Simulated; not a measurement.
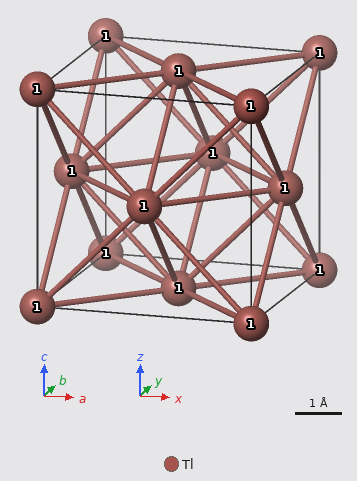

Crystalline Tl (Fm-3m): the ratio of the cell's length along [111] to its lengths across, counted as 1 for the reference, is changed at fixed volume (a trigonal path), with the atoms kept at their fractional coordinates. x, y and z are the Cartesian axes of the input. The picture shows the reference cell. Style: ball-and-stick. Shown: the conventional cell (4 times the calculation's cell), slightly off an axis. Lengths and directions refer to the drawn axes.

Method: DFT PBEsol, scalar-relativistic, plane waves, PAW. Settings: plane-wave cutoff 420 eV; k-point mesh 18 × 18 × 18; occupations gaussian; smearing width 0.15 eV; no spin polarisation. Energies (free energies at the smearing named) are counted from the cell as listed in its source, which wasn't relaxed.

The input:
```yaml
crystal:
  lattice:
    - [0.0, 2.466341233, 2.466341233]
    - [2.466341233, 0.0, 2.466341233]
    - [2.466341233, 2.466341233, 0.0]
  atoms:
    - { symbol: Tl, position: [0.0, 0.0, 0.0] }
basis:
  ecutwfc: 420
kpoints:
  mp_grid: { grid: [18, 18, 18] }
hamiltonian:
  xc: pbesol
scf:
  occupations: { method: gaussian, width: 0.15 }
output:
  forces: true
  stress: true
  eigenvalues: true
```

Q: Give the energy at each point (the relative ratio: 0.50, 0.71, 1.00, 1.41, 2.00).

A:
```
axial ratio over its reference value  E − E(ref) (meV/atom)
                                0.50                    126
                                0.71                     55
                                1.00                      0
                                1.41                    187
                                2.00                   1150
```

The lowest computed point lies at the relative ratio 1.00 (0 meV/atom). The end points stand at 126 meV/atom (0.50) and 1150 meV/atom (2.00). The unrelaxed reference is under a pressure of −1.8 GPa. The distortion takes the space group from Fm-3m to R-3m, except for Pm-3m at 0.50. At the relative ratio 2.00 the cell of the drawing goes a 4.933 → 5.537 Å, b 4.933 → 5.537 Å, c 4.933 → 5.537 Å, α 90.0° → 60.0°, β 90.0° → 60.0°, γ 90.0° → 60.0°.

The computed profile:

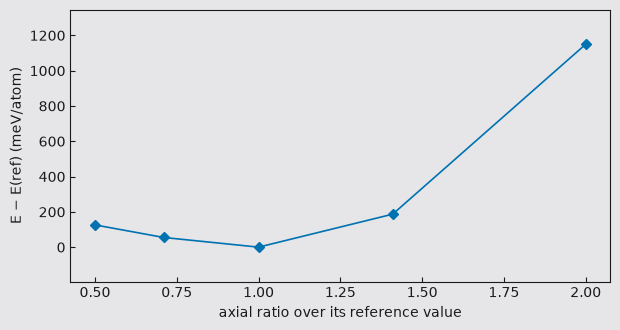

Timing: 5 of the runs behind this (PBEsol single point) needed 4.3 to 14 s of wall time each (median 12 s), on one thread (processor not recorded). The program was a development build.
